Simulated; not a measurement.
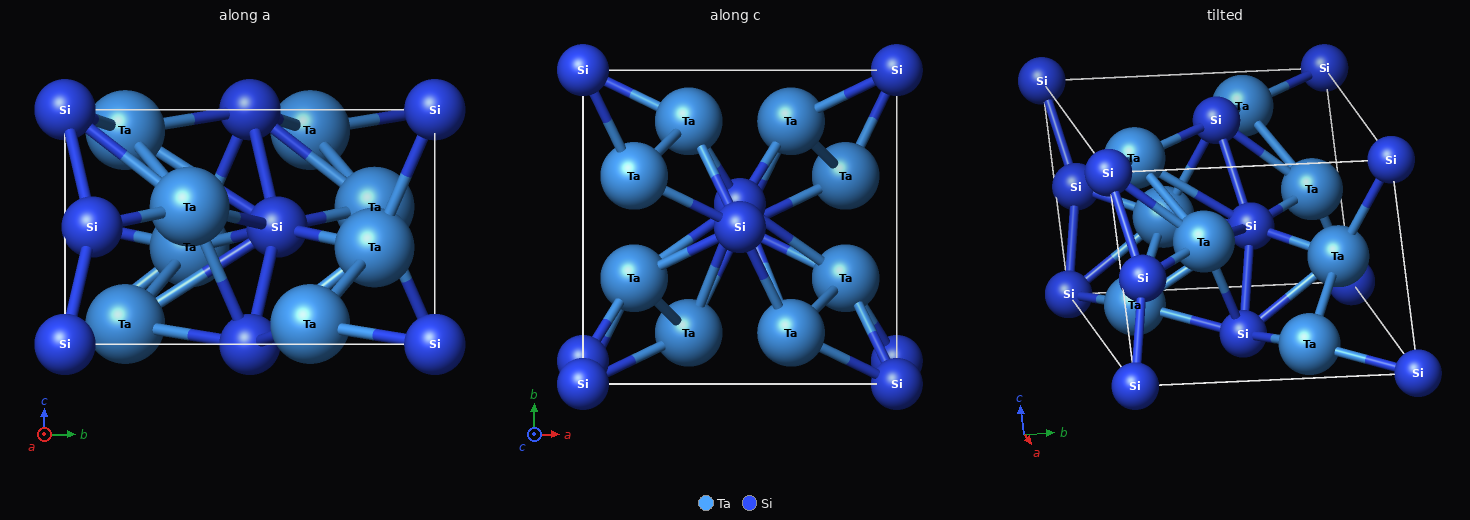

Ball-and-stick representation of a periodic structure, projected along the a axis, along the c axis and slightly off an axis. Atoms at the boundary of the conventional unit cell (the box) are drawn once for each face, edge or corner they touch.

Bonding distances used: Si–Si up to 2.58 Å, Si–Ta up to 3.09 Å, Ta–Ta up to 3.11 Å (cut-off distances).

**Count the atoms and give the formula.**

Ta2Si. The cell holds 8 Ta, 4 Si, counting shared atoms by their share.

**Lattice type?**

Base-centred monoclinic.

**What space-group symmetry does the structure have?**

C2 (No. 5).

The structure comes from a structure listed in the Materials Project. The cell was then strained or its atoms displaced on purpose. It went into a calculation with the program.

At this level of theory the run's own cell isn't at rest (compressed, at 6 GPa and force components up to 7.7 eV/Å), so its distances can differ from those at equilibrium, the more so the softer the solid.

The PBEsol single point behind this (6 atoms in its input) took 3.2 min (wall time) on one thread of Arm Neoverse V1, with a peak memory of 1.2 GiB. The host was shared, and the program was a development build.
